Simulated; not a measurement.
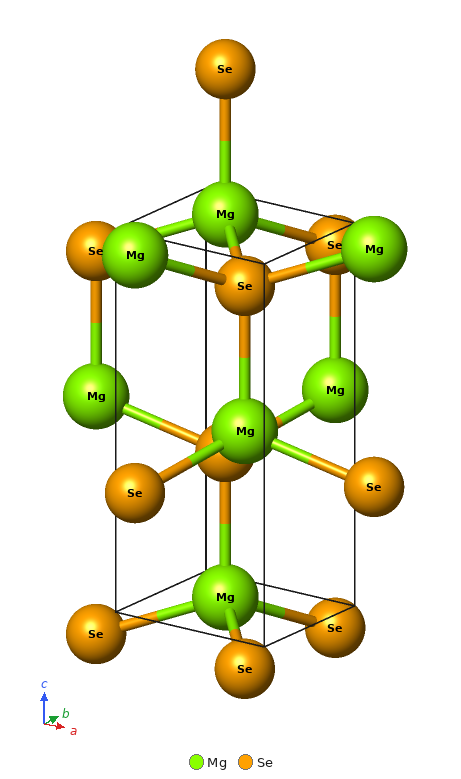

A ball-and-stick rendering, viewed slightly off an axis. The parallelepiped is the conventional unit cell. Outside the box, the atoms bonded to those within are drawn. Cell: a = 4.26 Å, b = 4.26 Å, c = 6.86 Å, α = 90.00°, β = 90.00°, γ = 120.00°.

Its origin is a structure listed in the Materials Project. Earlier steps of the study may have refined or changed the cell and positions. The program was used for an electronic-structure calculation on it.

Explain the picture.

Its composition is MgSe. Space group: P6_3mc (No. 186). Lattice: primitive hexagonal. The structure is of the kind named wurtzite. Counting shared atoms by their share gives 2 Mg, 2 Se, or 4 atoms. The coordination shell of Mg holds four Se in a tetrahedral arrangement at about 2.6 Å. Around each Se lie four Mg in a tetrahedral arrangement at about 2.6 Å. The bonds build a three-dimensional framework.

The calculation used DFT PBEsol, scalar-relativistic, plane waves, PAW, with wavefunction cutoff 420 eV, the zone sampled with 6×6×4 points, Gaussian smearing of 0.02 eV, no spin polarisation.

Classify it as metallic or gapped, with the value.

A semiconductor at this level, with a gap of 2.41 eV, direct.

What does a Bader analysis give?

Mg +1.59 e; Se -1.59 e.

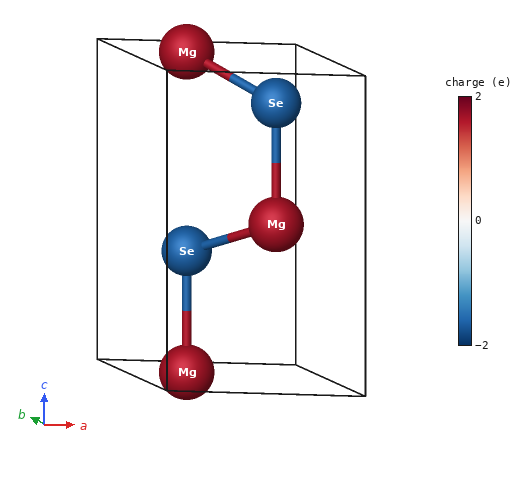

The atoms coloured by those charges. The run's cell of 4 atoms is drawn.

Can this geometry be taken as optimised?

No. All forces vanish to within 0.01 eV/Å. The pressure is -1.3 GPa, so the cell would contract.

Time and hardware: the PBEsol single point behind this (4 atoms in its input) took 49 s of wall time on one thread of AMD EPYC 9B14 (Zen 4), with a peak memory of 0.56 GiB. Command: `dft run input.yaml --threads 1 --pin off --max-ram 2560MiB --backend cpu --events-out ev --progress --plain --runs-dir out`. The host was shared, and the program was a development build.
